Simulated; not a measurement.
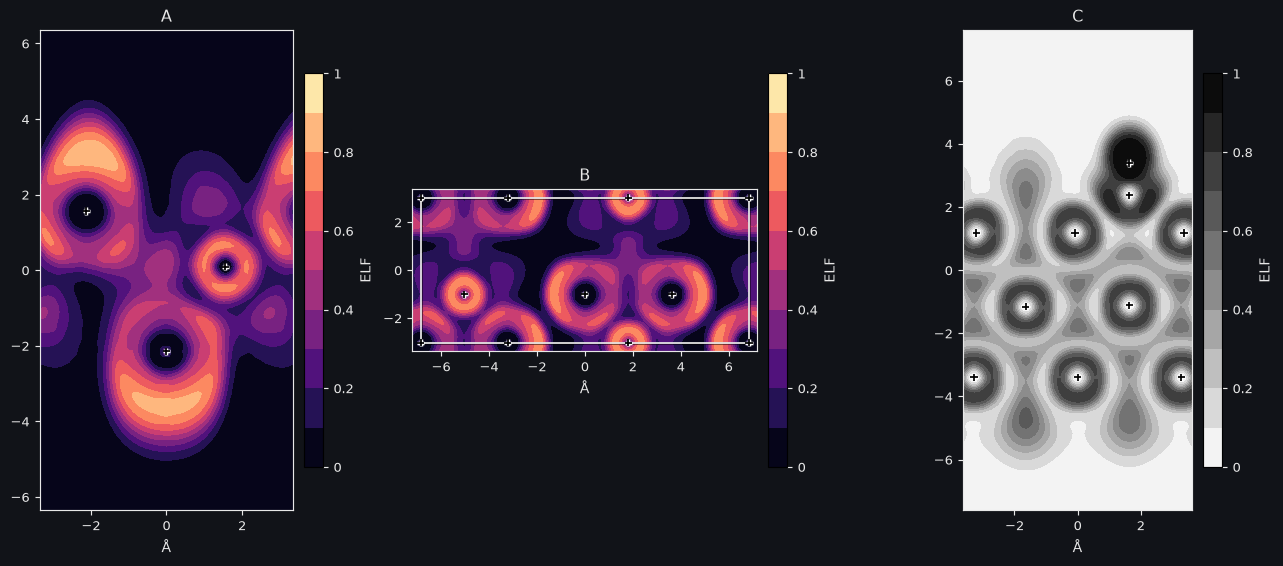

The ELF of 3 systems, each on a plane through atoms (crosses mark nuclei in the plane).

All numbers below come from an electronic-structure code, DFT PBE+D3(BJ), scalar-relativistic, plane waves, PAW.

System 1: Te$_{2}$Mo, the (110) plane of the conventional cell. Space group P6₃/mmc; computed without spin polarisation.

```cif
data_structure
_symmetry_space_group_name_H-M 'P 1'
_symmetry_Int_Tables_number 1
_cell_length_a 3.4964
_cell_length_b 3.4964
_cell_length_c 13.7008
_cell_angle_alpha 90.000
_cell_angle_beta 90.000
_cell_angle_gamma 120.000
_cell_volume 145.05
loop_
_atom_site_label
_atom_site_type_symbol
_atom_site_fract_x
_atom_site_fract_y
_atom_site_fract_z
_atom_site_occupancy
Te1 Te 0.33333 0.66667 0.61734 1
Te2 Te 0.66667 0.33333 0.11734 1
Te3 Te 0.33333 0.66667 0.88266 1
Te4 Te 0.66667 0.33333 0.38266 1
Mo1 Mo 0.33333 0.66667 0.25000 1
Mo2 Mo 0.66667 0.33333 0.75000 1
```

System 2: Ta$_{12}$HN (slab), the (11̄0) plane of the calculation cell, a cut from vacuum to vacuum. 

```
Ta N H
1.0
     5.68969    0.00000    0.00000
    -1.89656    5.36430    0.00000
     0.00000    0.00000   24.64562
Ta N H
12 1 1
Cartesian
  0.9483 1.3411 8.5000
  0.0000 4.0232 8.5000
  3.7931 1.3411 8.5000
  2.8448 4.0232 8.5000
  1.8972 2.6823 10.7704
  2.8451 0.0002 10.7827
  -0.9478 2.6823 10.7369
  -1.8962 5.3641 10.7701
  2.7862 4.0661 13.0402
  3.8406 1.4069 13.0740
  -0.0453 3.9570 13.0740
  1.0075 1.2989 13.0363
  0.9573 5.3586 14.2681
  0.9529 5.3616 15.2933
```

System 3: Te$_{2}$W (slab), the (100) plane of the calculation cell, a cut from vacuum to vacuum. Changed on purpose from its base cell (biaxial strain -0.040, atoms relaxed).

**Which map belongs to which system?**

Panel A is system 3, Te$_{2}$W: the plane holds Te and W. Te–W (2.73 Å): the ELF is about 0.45 at the midpoint. Panel B is system 1, Te$_{2}$Mo: the plane holds Te and Mo. Te–Mo (2.72 Å): the ELF is about 0.55 at the midpoint. Panel C is system 2, Ta$_{12}$HN: the plane holds Ta, N and H. N–H (1.03 Å): the ELF climbs to about 1 towards the hydrogen, as it does in any bond to H (an ordinary covalent bond to hydrogen).

Wall times: PBE+D3(BJ) cell relaxation (6 atoms), 60 s on 2 threads of Arm Neoverse V1; PBE+D3(BJ) relaxation (2 runs, 6 to 14 atoms), 65 s to 8.6 min each on 4 threads of Intel Xeon 6975P-C (Granite Rapids). Launch command of the longest: `dft run input.yaml --threads 4 --pin off --max-ram 10240MiB --backend cpu --events-out ev --progress --plain --runs-dir out`. The times give a sense of scale, and aren't a controlled comparison. The hosts were shared, so the times are rough. The program was a development build.
